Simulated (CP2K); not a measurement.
# Energy of Na2Te along an even scaling of the cell

System: Na2Te (3 atoms in the cell).
Method: Kohn-Sham DFT of a periodic cell, PBE, GTH-PBE with UZH-TZVP basis, no spin polarisation (CP2K 2026.2).

The 6 runs differ only in the geometry, by an even scaling of the cell at fixed fractional positions. The structure derives from an entry of the Crystallography Open Database.

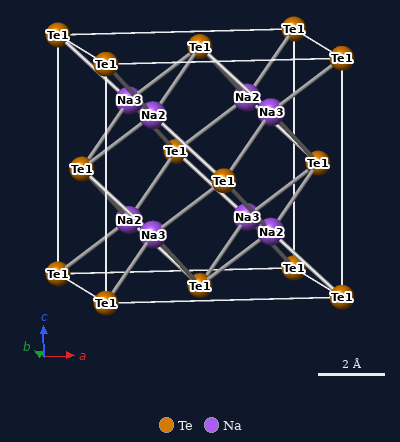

Figure 1. The structure of run 4 (ball-and-stick view of the cell 4 times as large as that of the calculation, set on its symmetry axes, seen slightly off an axis; atoms are numbered from 1 in the order of the input).

## Input of run 4
```
&GLOBAL
  PROJECT na2te_eos
  RUN_TYPE ENERGY_FORCE
  PRINT_LEVEL LOW
&END GLOBAL
&FORCE_EVAL
  METHOD QS
  STRESS_TENSOR ANALYTICAL
  &DFT
    BASIS_SET_FILE_NAME BASIS_MOLOPT_UZH
    POTENTIAL_FILE_NAME POTENTIAL_UZH
    WFN_RESTART_FILE_NAME previous-RESTART.kp
    &MGRID
      CUTOFF 1350
      REL_CUTOFF 60
      NGRIDS 5
    &END MGRID
    &QS
      METHOD GPW
      EPS_DEFAULT 1.0E-10
    &END QS
    &KPOINTS
      SCHEME MONKHORST-PACK 6 6 6
      GAMMA_CENTERED T
      SYMMETRY T
      SYMMETRY_BACKEND SPGLIB
    &END KPOINTS
    &SCF
      SCF_GUESS RESTART
      EPS_SCF 1.0E-6
      MAX_SCF 100
      ADDED_MOS 12
      CHOLESKY OFF
      EPS_EIGVAL 1.0E-7
      &DIAGONALIZATION ON
        ALGORITHM STANDARD
      &END DIAGONALIZATION
      &MIXING ON
        METHOD BROYDEN_MIXING
        ALPHA 0.4
        BETA 1.5
        NBUFFER 8
      &END MIXING
      &SMEAR ON
        METHOD FERMI_DIRAC
        ELECTRONIC_TEMPERATURE 580.23
      &END SMEAR
    &END SCF
    &XC
      &XC_FUNCTIONAL PBE
      &END XC_FUNCTIONAL
    &END XC
    &PRINT
      &KPOINTS ON
      &END KPOINTS
      &MULLIKEN ON
      &END MULLIKEN
      &MO ON
        ENERGIES T
        OCCUPATION_NUMBERS T
        &EACH
          QS_SCF 0
        &END EACH
        ADD_LAST NUMERIC
      &END MO
    &END PRINT
  &END DFT
  &SUBSYS
    &CELL
      A 5.2060301878 0.0000000000 0.0000000000
      B 2.6030150939 4.5085543955 0.0000000000
      C 2.6030150939 1.5028514651 4.2507058486
      PERIODIC XYZ
    &END CELL
    &COORD
      SCALED
      Te  0.0000000000 0.0000000000 0.0000000000
      Na  0.7500000000 0.7500000000 0.7500000000
      Na  0.2500000000 0.2500000000 0.2500000000
    &END COORD
    &KIND Te
      BASIS_SET TZVP-MOLOPT-PBE-GTH-q6
      POTENTIAL GTH-PBE-q6
    &END KIND
    &KIND Na
      BASIS_SET TZVP-MOLOPT-PBE-GTH-q9
      POTENTIAL GTH-PBE-q9
    &END KIND
    &PRINT
      &ATOMIC_COORDINATES ON
      &END ATOMIC_COORDINATES
      &CELL ON
      &END CELL
    &END PRINT
  &END SUBSYS
  &PRINT
    &FORCES ON
    &END FORCES
    &STRESS_TENSOR ON
    &END STRESS_TENSOR
  &END PRINT
&END FORCE_EVAL
```

Command:
```bash
OMP_NUM_THREADS=1 cp2k.psmp -i na2te_eos.inp -o na2te_eos.out
```

Run 3 differs from it as follows:
```diff
-      A 5.2060301878 0.0000000000 0.0000000000
-      B 2.6030150939 4.5085543955 0.0000000000
-      C 2.6030150939 1.5028514651 4.2507058486
+      A 5.1370680256 0.0000000000 0.0000000000
+      B 2.5685340128 4.4488314111 0.0000000000
+      C 2.5685340128 1.4829438037 4.1943984789
```

## Results, with one run withheld

```csv
run,volume per atom (Å³),"free energy per atom, from the lowest run given (meV)",pressure (GPa),gap on the mesh (eV)
1,30.649,15.46,1.95,2.15
2,31.301,8.65,1.41,2.09
3,31.953,?,?,?
4,33.257,0.00,0.08,1.94
5,33.909,0.42,−0.28,1.89
6,34.561,2.22,−0.60,1.84
```

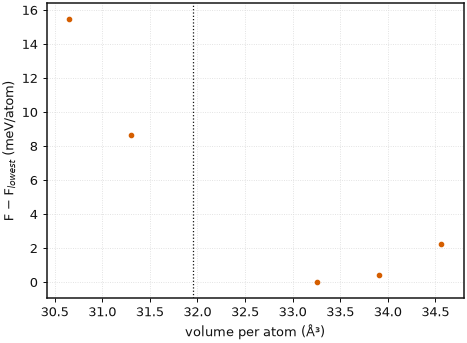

Figure 2. Free energy per atom of the runs given; the dotted line marks run 3.

Estimate the energy of run 3 from the others.

A cubic polynomial in V^(−2/3) (the Birch–Murnaghan form), fitted to the 5 runs given, misses them by under 0.01 meV per atom. With x = V^(−2/3) − 0.09784 Å⁻², it reads F = 0.91804 + 1349.1 x + 4.7933e+05 x² + 7.4662e+05 x³ (meV per atom). At run 3 it gives 3.94 meV per atom, and the run itself gives 3.94. The slope of the fit gives a pressure −dF/dV of 0.92 GPa there, and the run prints 0.92 GPa. The fit has its minimum at 33.396 Å³ per atom, where V d²F/dV² gives 18.9 GPa: the bulk modulus at this level, since symmetry fixes the shape and the positions. The gap on the mesh goes, without turning, from 2.15 eV in run 1 to 1.84 eV in run 6; run 3 has 2.04 eV. These are gaps of this functional on this mesh, which can miss the band edges; they aren't the measured gap.

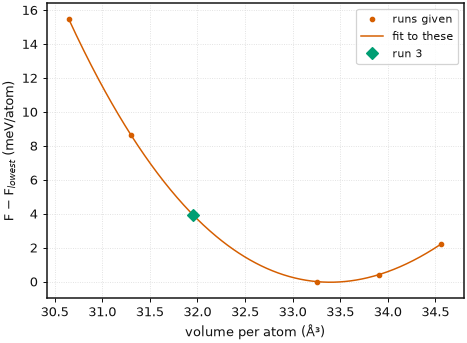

Figure 3. The fit and the withheld run.

## Some lines of the output (run 3)
```
[...]
 CELL| Volume [angstrom^3]:                                            95.858571
 CELL_REF| Volume [angstrom^3]:                                        95.858571
                        Smear method:                                FERMI_DIRAC
  Step     Update method      Time    Convergence         Total energy    Change
  Fermi energy:                                                 0.07855853909858
  Total energy:                                              -104.11399897217166
  Total energy (extrapolated to T->0):                       -104.11399897216980
 MO| E(Fermi):            0.078559 a.u.          2.137687 eV
```

Run times: 6 timed runs behind this (PBE single point; inputs of 3 atoms) took 28 to 36 s of wall time each (median 30 s), on one thread of Arm Neoverse V2. The hosts were shared with other jobs.
